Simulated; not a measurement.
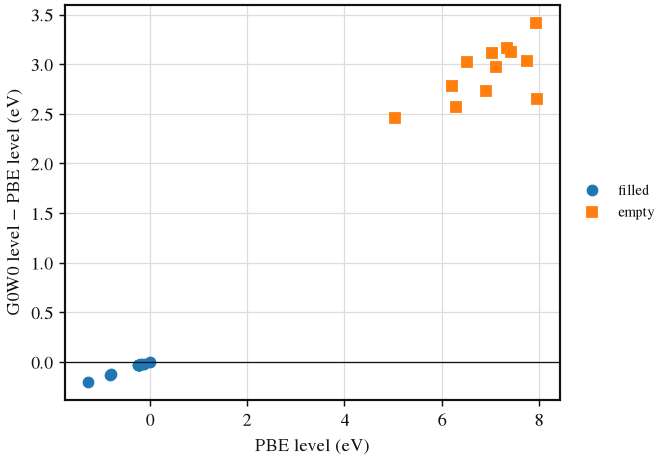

Change of each level from PBE to G0W0 against its PBE energy, both sets counted from their own valence top.

System: CsCl-type KCl, space group Pm-3m (No. 221), 2 atoms in the cell, relaxed with r2SCAN; cubic a = 3.771 Å. Starting point: PBE, built-in PAW set, no spin polarisation, no spin-orbit coupling, 4×4×4 k mesh, 420 eV cutoff, fixed occupations. Many-body step: G0W0 with empty bands 121, screening cutoff 100 eV and frequency treatment contour deformation.

What does G0W0 do to the gap?

Over the k points that were corrected, the smallest gap goes from 5.03 eV in PBE (M to Γ) to 7.49 eV in G0W0 (M to Γ), a change of +2.46 eV (+49 %).

What are the quasiparticle weights at the band edges?

The quasiparticle weight (renormalisation factor) lies between 0.80 and 0.86 for the top filled and first empty levels.

Is the correction a rigid shift of the empty levels?

Counted from the valence top, the lowest empty level moves by +2.46 eV at Γ, +2.78 eV at M and +2.66 eV at X; over the 6 points that were corrected the shifts run from +2.46 to +2.97 eV: a spread of 0.51 eV on a mean of 2.69 eV, so one scissor shift doesn't describe this level. At X two empty levels change order: the one that is lowest in PBE moves by +3.42 eV.

| k point | PBE direct gap (eV) | G0W0 direct gap (eV) |
| --- | --- | --- |
| Γ | 5.24 | 7.74 |
| M | 6.21 | 8.99 |
| X | 8.17 | 10.87 |

The k mesh is thin for GW. The usual form of KCl is rocksalt. Bands, cutoffs and mesh are finite, so these values aren't at the basis limit.

A run of the calculation behind this (2 atoms in its input) needed 16 s of wall time on one NVIDIA H100 GPU, with 2 threads of AMD EPYC 7R13 (Zen 3). The host was shared, so the time is rough. The program was a development build.
